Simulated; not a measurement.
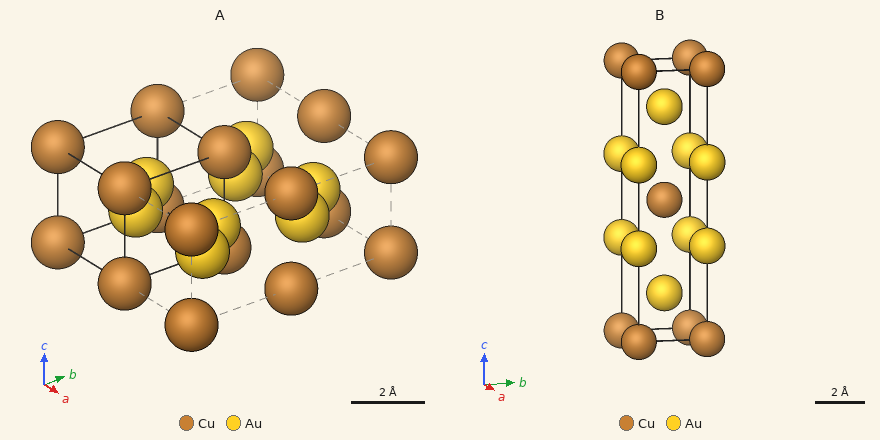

Two structures of CuAu2, each relaxed to rest (conventional cells in solid outline, small ones repeated, not to one scale). Method: DFT PBE, scalar-relativistic, plane waves, PAW, without spin polarisation.

Give the type and space group of each.

Answer. A: AlB₂ type, P6/mmm. B: 6 atoms a cell on a body-centred tetragonal lattice, I4/mmm.

Which is the more stable form at this level of theory?

Answer. B is lower, by 169 meV/atom at this level of theory (energies at zero smearing). Volumes: A 16.9, B 16.0 Å³/atom.

One or both may be structure types tried for this composition rather than known phases.

Of two timed runs behind this (PBE cell relaxation), the shorter took 80 s of wall time and the longer 5.9 min, on one thread of AMD EPYC 7R43 (Zen 3) or Arm Neoverse V2. Shared hosts; development build.
